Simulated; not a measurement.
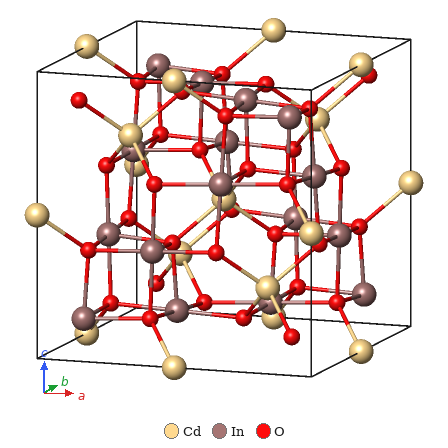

System: CdIn₂O₄, space group Fd-3m (No. 227). The picture shows the conventional cell.

Starting cell:
```yaml
crystal:
  lattice:
    - [0.00000, 4.59546, 4.59546]
    - [4.59546, 0.00000, 4.59546]
    - [4.59546, 4.59546, 0.00000]
  atoms:
    - { symbol: Cd, position: [0.00000, 0.00000, 0.00000] }
    - { symbol: Cd, position: [0.25000, 0.25000, 0.25000] }
    - { symbol: In, position: [0.62500, 0.62500, 0.62500] }
    - { symbol: In, position: [0.12500, 0.62500, 0.62500] }
    - { symbol: In, position: [0.62500, 0.62500, 0.12500] }
    - { symbol: In, position: [0.62500, 0.12500, 0.62500] }
    - { symbol: O, position: [0.86226, 0.86226, 0.86226] }
    - { symbol: O, position: [0.83679, 0.38774, 0.38774] }
    - { symbol: O, position: [0.86226, 0.86226, 0.41321] }
    - { symbol: O, position: [0.38774, 0.83679, 0.38774] }
    - { symbol: O, position: [0.41321, 0.86226, 0.86226] }
    - { symbol: O, position: [0.38774, 0.38774, 0.38774] }
    - { symbol: O, position: [0.86226, 0.41321, 0.86226] }
    - { symbol: O, position: [0.38774, 0.38774, 0.83679] }
```

Method: perturbation theory at the zone centre of a relaxed insulator, optical modes (intensities summed over a level), dielectric tensors and Born charges, a negative frequency is imaginary, spin-unpolarised plane waves. Level: PBEsol.

periodic directions 3; potentials PAW; wave cutoff 420 eV; k mesh 4×4×4.

Describe the result: the infrared spectrum of the zone-centre phonons.

The strongest infrared line is at 349.1 cm⁻¹, followed by 467.5 (18 % of it).

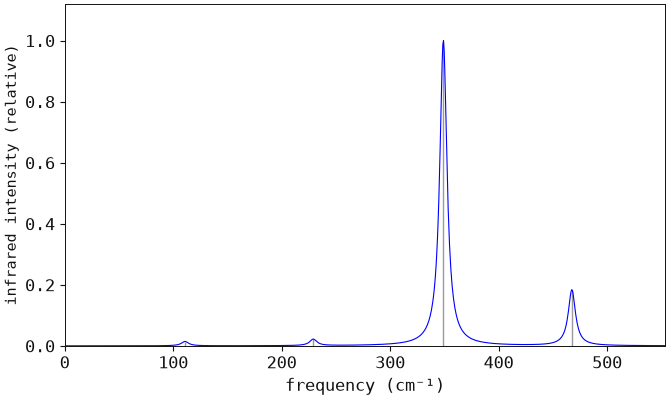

Lines are broadened by Lorentzians of 8 cm⁻¹ full width; the spectrum is scaled to its strongest line. These are zero-field (TO) frequencies; inactive modes don't show.

Note: response not fully shown to be converged on the k mesh.

The PBEsol phonon run behind this took 3.8 min of wall time on 4 threads of Arm Neoverse V1, with a peak memory of 2.2 GiB. The command was `dft run input.yaml --threads 4 --pin off --max-ram 7372MiB --backend cpu --events-out ev --progress --plain --runs-dir out`. The host was shared, so the time is rough. The program was a development build.
